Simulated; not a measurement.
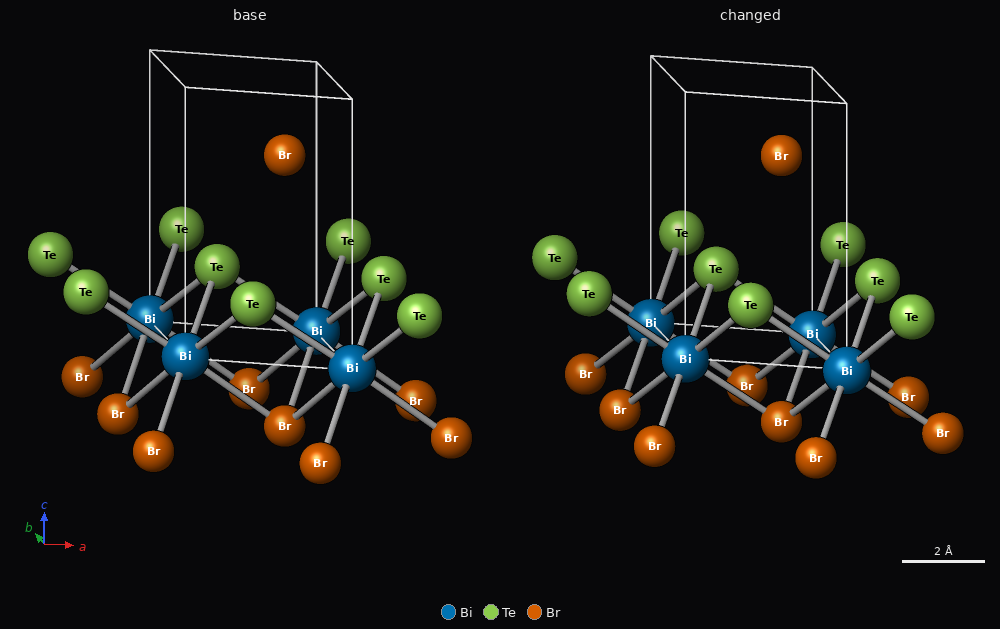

Left: a symmetric starting cell of BiTeBr. Right: the same structure after one change, at the same scale. Style: ball-and-stick. Shown: the cell of the calculation, slightly off an axis.

Level of theory: DFT PBE, scalar-relativistic, plane waves, PAW. Settings: plane-wave cutoff 420 eV; k-point mesh 9 × 9 × 4; occupations gaussian; smearing width 0.02 eV; no spin polarisation.

What distinguishes the right structure from the left one?

Answer. The cell is strained by −1.7 % along c and −3.2 % across it (volume −8.0 %) and atoms are displaced by up to 0.08 Å (root mean square over those that move 0.06 Å) relative to the cell: Bi 0.06 Å along −c, Br 0.08 Å along +c, Te 0.02 Å along −c. No relaxation follows. The starting cell wasn't computed here and needn't be at equilibrium, so the pressure needn't be due to the change alone.

What does the change do?

Answer. The pressure is 5.9 GPa (not all of it need come from the change, since the unchanged cell can be under pressure at this level too). The principal stresses (compression positive) are 5.5 GPa along c and 6.1 GPa across it. The largest force is 1.1 eV/Å, on the Br atom, along −c. The forces mostly point back along the displacements (cosine −0.93). Among the bonded contacts that change: Bi–Br 3.107 → 2.940 Å, Bi–Te 3.033 → 2.976 Å. The space group stays P3m1 (No. 156).

Timing: the PBE single point behind this (3 atoms in its input) took 10 s of wall time on one thread (processor not recorded). The command was `dft run input.yaml --threads 1 --pin off --max-ram 1331MiB --backend cpu --events-out ev --progress --plain --runs-dir out`. The program was a development build.
